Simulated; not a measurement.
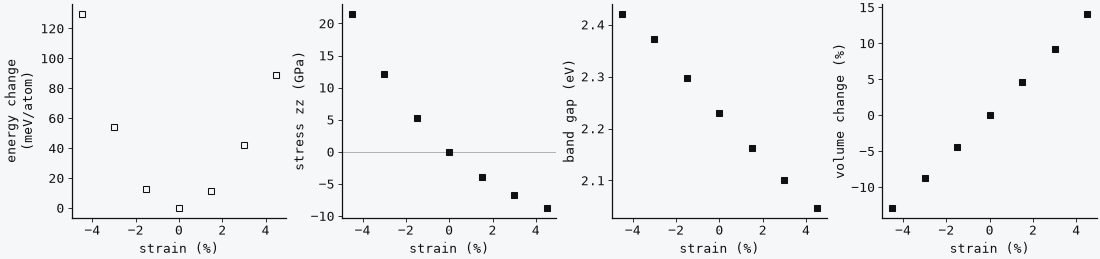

The figure shows the energy change, stress zz, band gap and volume change against strain for BaTiO₃, space group P4mm (No. 99).

Cell as given: a = 3.973 Å, b = 3.973 Å, c = 4.111 Å, α = 90.00°, β = 90.00°, γ = 90.00°; 5 atoms.

Method: energy, stress and cell of a relaxed crystal along a series of strains, atoms and what the cell freedom names relaxed within the symmetry; stress is positive in compression; plane waves with PAW datasets, Γ-centred k mesh; energies extrapolated to zero smearing. Level: r2SCAN, no spin polarisation.

- wave cutoff: 500 eV
- k mesh: 8×8×8
- occupations: Gaussian
- smearing width: 0.02 eV
- strain kind: isotropic
- cell freedom: cell held, all vectors scaled

Tabulate the plotted points.

```tsv
strain (%)	energy change (meV/atom)	stress zz (GPa)	band gap (eV)	volume change (%)
-4.5	130	21.52	2.421	-12.90
-3.0	54	12.16	2.372	-8.73
-1.5	13	5.22	2.298	-4.43
0.0	0	0.05	2.229	0.00
1.5	11	-3.85	2.162	4.57
3.0	42	-6.73	2.100	9.27
4.5	89	-8.75	2.047	14.12
```

Time and hardware: 7 timed runs behind this (inputs of 5 atoms) took 26 to 99 s of wall time each (median 85 s), on one thread of Intel Xeon 6975P-C (Granite Rapids) or Intel Xeon Platinum 8488C (Sapphire Rapids). The hosts were shared, so the times are rough. The program was a development build.
